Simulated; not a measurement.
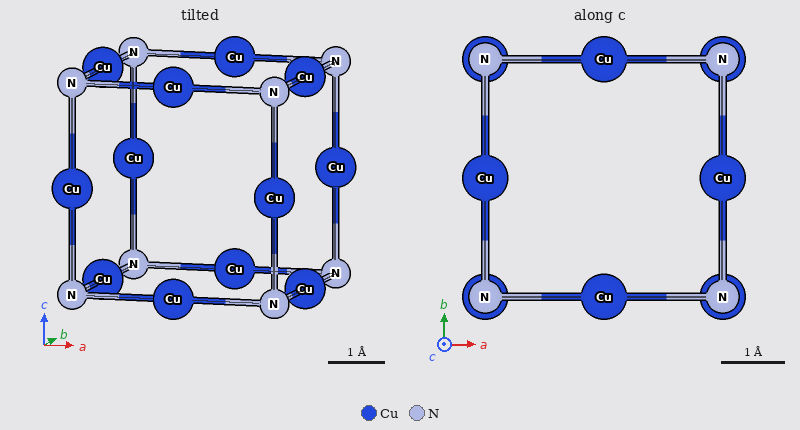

Shown here is a ball-and-stick view of the crystal, taken slightly off an axis and along the c axis. The lines enclose the unit cell; boundary atoms appear with their images.

Cu$_{3}$N, a = 3.789 Å, b = 3.789 Å, c = 3.847 Å, α = 90.00°, β = 90.00°, γ = 90.00°. Strictly the space group is P4/mmm (No. 123, within 0.01 Å). It is a distorted form of a primitive cubic structure, space group Pm-3m (No. 221) within 0.25 Å: ReO₃ type. It derives from a structure based on an entry of the Crystallography Open Database. The cell was then strained or its atoms displaced on purpose. The program was used for an electronic-structure calculation on it.

This one geometry was computed with an electronic-structure code (DFT, plane waves, PAW) at three levels of theory: r2SCAN, PBE and HSE06. It was relaxed with r2SCAN and then strained.

Q: Which level gives the highest pressure at this volume, and what does that say about its equilibrium volume?

A: Highest: PBE (2.0 GPa), which points to the largest equilibrium volume. Lowest, with the smallest volume: r2SCAN (-1.9 GPa). Levels within 0.5 GPa of each other can't be told apart.

Q: How does the band gap change with the level of theory?

A: PBE: a gap of 0.16 eV, indirect; r2SCAN: a gap of 0.28 eV, indirect; HSE06: a gap of 0.94 eV, indirect.

Q: Collect the results in a table.

A:
| level | cutoff (eV) | k-mesh of the run's cell | gap (eV) | pressure (GPa) |
| --- | --- | --- | --- | --- |
| r2SCAN | 500 | 6×6×6 | 0.28 | -1.9 |
| PBE | 420 | 6×6×6 | 0.16 | 2.0 |
| HSE06 | 420 | 4×4×4 | 0.94 | 1.4 |

Gaps are taken on the k-mesh, the band path or extra points of each run.

Wall times with 4 atoms in the input: PBE single point, 2 s; r2SCAN single point, 4.7 s; HSE06 single point, 35 s. They ran on 4 threads of Arm Neoverse V1. Launch command: `dft run input.yaml --threads 4 --pin off --max-ram 4608MiB --backend cpu --events-out ev --progress --plain --runs-dir out`. The times give a sense of scale, and aren't a controlled comparison. The hosts were shared, so the times are rough. The program was a development build.
